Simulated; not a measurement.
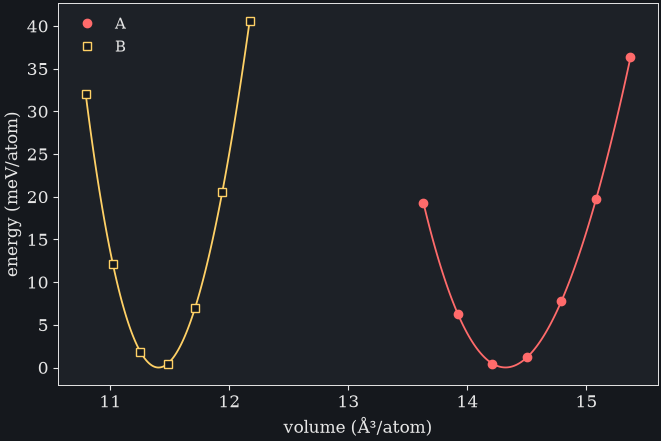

The figure compares two calculations of the energy against volume, each curve from its own zero. The first is for HfN, space group Fm-3m (No. 225).

The cell holds 2 atoms.

How it was computed, with an electronic-structure code: all-electron LAPW DFT, no spin polarisation; energies at scaled volumes of the given cell, shape and fractions fixed, counted from the fit's minimum, third-order Birch-Murnaghan fit. Level: PBEsol.

- k mesh: 10×10×10
- occupations: Fermi–Dirac
- smearing width: 0.05 eV
- potentials: all electron LAPW, scalar relativistic
- program settings: basis error eV/atom 0.0005

In the second, Hf is replaced by Y on all its sites, which gives YN in the same structure. The second calculation uses k mesh 9×9×9.

### Which of A and B is the second calculation, and what did the change do?

A. The equilibrium volume rises from 11.40 to 14.32 Å³/atom (+26 %) and the bulk modulus falls from 284 to 171 GPa (−40 %).

V0 and the bulk modulus come from third-order Birch–Murnaghan fits.

Of two timed runs behind this (PBEsol equation of state; inputs of 2 atoms), the shorter took 49 s of wall time and the longer 91 s, on one thread of Arm Neoverse V2. The hosts were shared, so the times are rough. The program was a development build.
